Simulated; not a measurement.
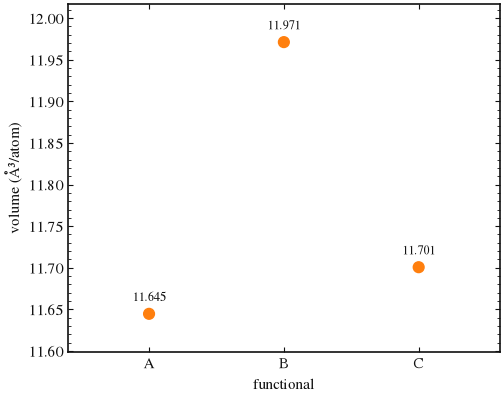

Plotted: volume by functional for Li₂CN₂, space group I4/mmm (No. 139). The labels are replaced by letters. In alphabetical order the cases are: PBE; PBE+D3(BJ); PBEsol.

Cell as given: a = 5.058 Å, b = 5.058 Å, c = 5.058 Å, α = 137.25°, β = 137.25°, γ = 62.06°; 5 atoms.

Method: volume and cell lengths of one structure relaxed by several density functionals; plane waves with PAW datasets, Γ-centred k mesh. All runs: no spin polarisation.

- occupations: Gaussian
- smearing width: 0.02 eV

The space group named is that of the starting cell.

### Which letter stands for which functional?

A: PBEsol (11.6 Å³/atom); B: PBE (12.0 Å³/atom); C: PBE+D3(BJ) (11.7 Å³/atom).

Run times: 3 of the runs behind this (inputs of 5 atoms) took 37 to 47 s of wall time each, on one thread of Arm Neoverse V1. The hosts were shared, so the times are rough. The program was a development build.
